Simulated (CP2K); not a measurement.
**NbC: 6 runs along one coordinate**

System: NbC (2 atoms in the cell).
Method: Kohn-Sham DFT of a periodic cell, PBE, GTH-PBE with UZH-TZVP basis, no spin polarisation (CP2K 2026.2).

The 6 runs differ only in the geometry, by an even scaling of the cell at fixed fractional positions. The structure derives from an entry of the Crystallography Open Database.

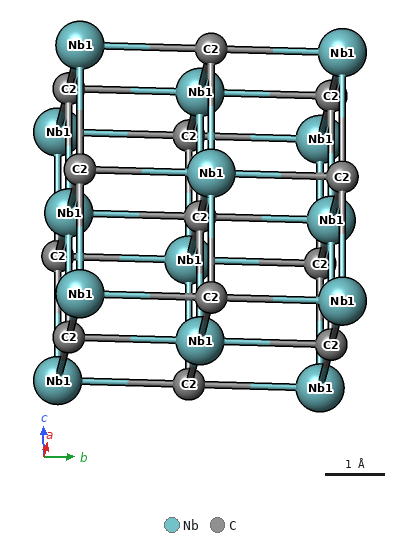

Figure 1. The structure of run 4 (ball-and-stick view of the cell 4 times as large as that of the calculation, set on its symmetry axes, seen at an oblique angle; atoms are numbered from 1 in the order of the input).

### Input of run 4
```
&GLOBAL
  PROJECT nbc_eos
  RUN_TYPE ENERGY_FORCE
  PRINT_LEVEL LOW
&END GLOBAL
&FORCE_EVAL
  METHOD QS
  STRESS_TENSOR ANALYTICAL
  &DFT
    BASIS_SET_FILE_NAME BASIS_MOLOPT_UZH
    POTENTIAL_FILE_NAME POTENTIAL_UZH
    WFN_RESTART_FILE_NAME previous-RESTART.kp
    &MGRID
      CUTOFF 450
      REL_CUTOFF 60
      NGRIDS 5
    &END MGRID
    &QS
      METHOD GPW
      EPS_DEFAULT 1.0E-10
    &END QS
    &KPOINTS
      SCHEME MONKHORST-PACK 10 10 10
      GAMMA_CENTERED T
      SYMMETRY T
      SYMMETRY_BACKEND SPGLIB
    &END KPOINTS
    &SCF
      SCF_GUESS RESTART
      EPS_SCF 1.0E-6
      MAX_SCF 100
      ADDED_MOS 13
      CHOLESKY OFF
      EPS_EIGVAL 1.0E-7
      &DIAGONALIZATION ON
        ALGORITHM STANDARD
      &END DIAGONALIZATION
      &MIXING ON
        METHOD BROYDEN_MIXING
        ALPHA 0.4
        BETA 1.5
        NBUFFER 8
      &END MIXING
      &SMEAR ON
        METHOD FERMI_DIRAC
        ELECTRONIC_TEMPERATURE [K] 580.226
      &END SMEAR
    &END SCF
    &XC
      &XC_FUNCTIONAL
        &GGA_X_PBE
        &END GGA_X_PBE
        &GGA_C_PBE
        &END GGA_C_PBE
      &END XC_FUNCTIONAL
    &END XC
    &PRINT
      &KPOINTS ON
      &END KPOINTS
      &MULLIKEN ON
      &END MULLIKEN
      &MO ON
        ENERGIES T
        OCCUPATION_NUMBERS T
        &EACH
          QS_SCF 0
        &END EACH
        ADD_LAST NUMERIC
      &END MO
    &END PRINT
  &END DFT
  &SUBSYS
    &CELL
      A 3.1810595450 0.0000000000 0.0000000000
      B 1.5905297725 2.7548783770 0.0000000000
      C 1.5905297725 0.9182927924 2.5973242422
      PERIODIC XYZ
    &END CELL
    &COORD
      Nb  0.0000000000 0.0000000000 0.0000000000
      C   3.1810595450 1.8365855847 1.2986621211
    &END COORD
    &KIND Nb
      BASIS_SET TZVP-MOLOPT-PBE-GTH-q13
      POTENTIAL GTH-PBE-q13
    &END KIND
    &KIND C
      BASIS_SET TZVP-MOLOPT-PBE-GTH-q4
      POTENTIAL GTH-PBE-q4
    &END KIND
    &PRINT
      &ATOMIC_COORDINATES ON
      &END ATOMIC_COORDINATES
      &CELL ON
      &END CELL
      &SYMMETRY ON
      &END SYMMETRY
    &END PRINT
  &END SUBSYS
  &PRINT
    &FORCES ON
    &END FORCES
    &STRESS_TENSOR ON
    &END STRESS_TENSOR
  &END PRINT
&END FORCE_EVAL
```

Command:
```bash
OMP_NUM_THREADS=1 cp2k.psmp -i nbc_eos.inp -o nbc_eos.out
```

Run 2 differs from it as follows:
```diff
-      A 3.1810595450 0.0000000000 0.0000000000
-      B 1.5905297725 2.7548783770 0.0000000000
-      C 1.5905297725 0.9182927924 2.5973242422
+      A 3.1174212084 0.0000000000 0.0000000000
+      B 1.5587106042 2.6997659608 0.0000000000
+      C 1.5587106042 0.8999219870 2.5453637579
-      C   3.1810595450 1.8365855847 1.2986621211
+      C   3.1174212084 1.7998439739 1.2726818790
```

### Results, with one run withheld

| run | volume per atom (Å³) | free energy per atom, from the lowest run given (meV) | pressure (GPa) |
| --- | --- | --- | --- |
| 1 | 10.488 | 73.20 | 28.58 |
| 2 | 10.711 | ? | ? |
| 3 | 10.934 | 16.58 | 12.65 |
| 4 | 11.381 | 0.00 | −0.30 |
| 5 | 11.604 | 4.33 | −5.83 |
| 6 | 11.827 | 15.97 | −10.81 |

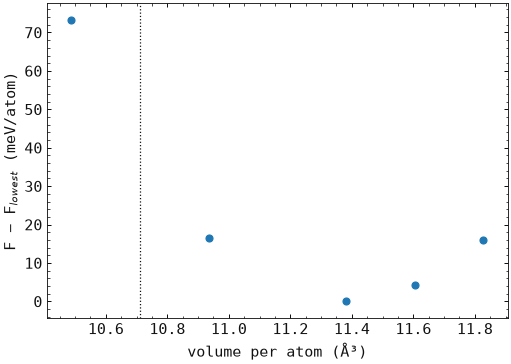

Figure 2. Free energy per atom of the runs given; the dotted line marks run 2.

What should run 2 give?

A cubic polynomial in V^(−2/3) (the Birch–Murnaghan form), fitted to the 5 runs given, misses them by under 0.01 meV per atom. With x = V^(−2/3) − 0.19942 Å⁻², it reads F = 1.626 + 1999.7 x + 6.1025e+05 x² + 4.5147e+05 x³ (meV per atom). At run 2 it gives 39.35 meV per atom, and the run itself gives 39.33. The slope of the fit gives a pressure −dF/dV of 20.20 GPa there, and the run prints 20.20 GPa. The fit has its minimum at 11.369 Å³ per atom, where V d²F/dV² gives 298 GPa: the bulk modulus at this level, since symmetry fixes the shape and the positions.

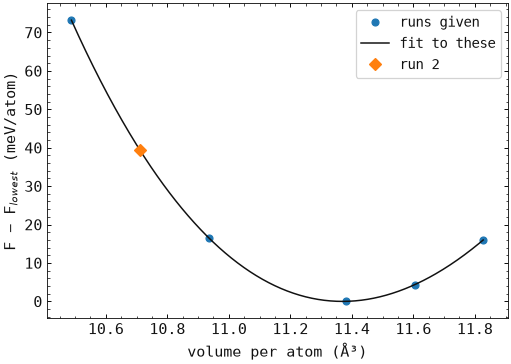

Figure 3. The fit and the withheld run.

### Some lines of the output (run 2)
```
[...]
 CELL| Volume [angstrom^3]:                                            21.422565
 CELL_REF| Volume [angstrom^3]:                                        21.422565
                        Smear method:                                FERMI_DIRAC
  Step     Update method      Time    Convergence         Total energy    Change
  Fermi energy:                                                 0.59514533213854
  Total energy:                                               -62.35400388197648
  Total energy (extrapolated to T->0):                        -62.35395447385523
 MO| E(Fermi):            0.595145 a.u.         16.194728 eV
```

Run times: 6 timed runs behind this (PBE single point; inputs of 2 atoms) took 80 s to 2.2 min of wall time each (median 2 min), on one thread of Arm Neoverse V1. The hosts were shared, so the times are rough.
